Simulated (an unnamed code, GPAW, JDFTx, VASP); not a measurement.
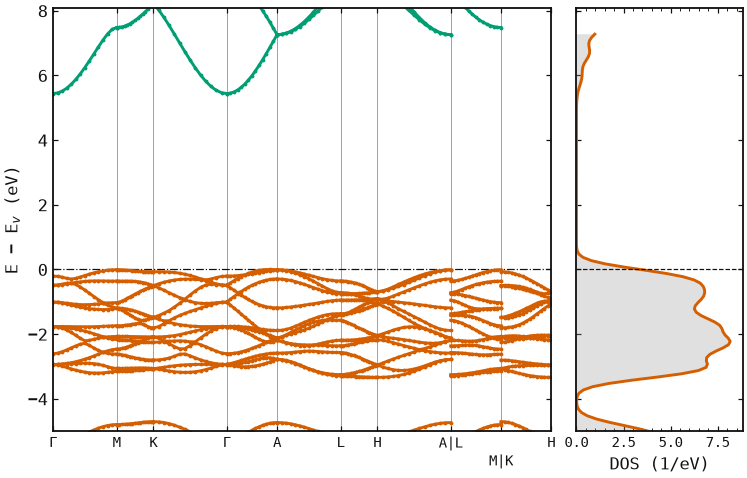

Band structure and density of states. Energies are counted from the top of the valence band. The DOS curve is built from the levels of the k mesh with Gaussians 0.55 eV wide, which also blur the band edges; ripples of that width can come from the mesh.

Which system does the plot belong to?
A. SiO2, space group P6_422 (No. 181), 9 atoms in the cell (a = 5.061 Å, c = 5.541 Å (hexagonal axes)); LDA
B. fluorite-type ZrO2, space group Fm-3m (No. 225), 3 atoms in the primitive cell (cubic a = 5.090 Å); r2SCAN
C. rocksalt CdO, space group Fm-3m, 2 atoms in the primitive cell (cubic a = 4.699 Å); LDA
D. rocksalt CsH, space group Fm-3m (No. 225), 2 atoms in the primitive cell (cubic a = 6.376 Å); PBEsol

Answer. A. The bands leave a gap. The gap along this path is 5.44 eV and indirect, from the valence-band top between Γ and A to the conduction-band bottom at Γ; the smallest direct gap is 5.64 eV, at Γ. At M the top valence band lies only 0.01 eV lower. The direct gaps are 7.49 eV at M, 5.64 eV at Γ and 7.27 eV at A. A hexagonal (primitive) lattice: the path Γ–M–K–Γ–A–L–H–A|L–M|K–H runs through the special points of its Brillouin zone.

Computed with VASP: LDA, VASP PAW LDA potentials, release 64 (Si, O), no spin polarisation, no spin-orbit coupling, 6×6×6 k mesh, 520 eV cutoff, Gaussian smearing of 0.02 eV.

LDA, GGA and most meta-GGA functionals understate gaps. The usual form of SiO2 is α-quartz.

Run time:

- VASP: 124 s of wall time on 2 cores (one MPI rank each) of an AMD EPYC 9R14 (Zen 4), started by `mpirun -np 2 vasp_std > vasp.out`.

The time is that of one run on a shared host, so it is rough.
